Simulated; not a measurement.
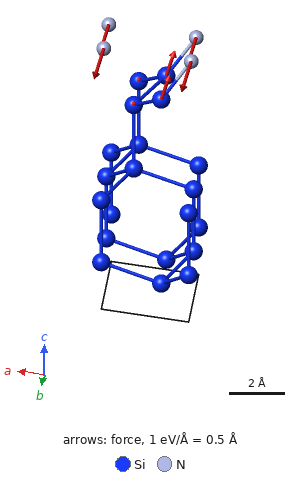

Starting geometry of a slab of composition Si$_{6}$N (cut from the Fd-3m phase) with the computed forces as red arrows. A ball-and-stick model of the 1 × 2 repeat of the cell, outlined in the plane, without the vacuum, seen from a free direction.

Case: N put at a bridge Si-Si site. The slab is the (1 1 1) face of Si with N on it. 3 atoms are held fixed.

Computed with DFT PBEsol, scalar-relativistic, plane waves, PAW. Settings: plane-wave cutoff 420 eV; k-point mesh 9 × 9 × 1; occupations gaussian; smearing width 0.05 eV; collinear spin; dipole correction; atoms relaxed in a fixed cell; force threshold 0.03 eV/Å; at most 70 steps.

Question: What follows when this structure is relaxed?

Answer: It isn't relaxed: the largest force vector, on the N atom, is 2.48 eV/Å. The final displacements have little in common with the starting forces (cosine between the two patterns 0.29). The largest move is that of the N atom, 1.17 Å at 49° to the normal (−c side). Largest moves by element: N 1.17 Å, Si 0.71 Å. The cell stays as it was. Among the contacts that change: N–Si 2.405 → 1.763 Å, Si–Si 2.318 → 2.516 Å, N–Si 1.833 → 1.665 Å, Si–Si 2.412 → 2.352 Å. New near contacts form: N–Si (2.41 → 1.76 Å). Bond angles that change, for instance: Si–Si–Si 109.0° → 92.2°, Si–Si–Si 106.9° → 90.2°, Si–Si–Si 106.9° → 116.3°. Over 8 accepted moves (9 points after the start) the energy falls by 1.963 eV per cell of the calculation. Largest force component left free by the constraints: 2.4 eV/Å at the start, 0.028 eV/Å at the end. 1 step only repeated the SCF at the same geometry.

Limits of the set-up: the periodic images lie only 3.8 Å apart, so the values are limited by the cell's size.

The PBEsol relaxation behind this (7 atoms in its input) took 12 min of wall time on one thread of Intel Xeon at 2.7 GHz, with a peak memory of 0.74 GiB. The command was `dft run input.yaml --threads 1 --pin off --max-ram 2560MiB --backend cpu --events-out ev --progress --plain --runs-dir out`. The host was shared with other jobs. The program was a development build.
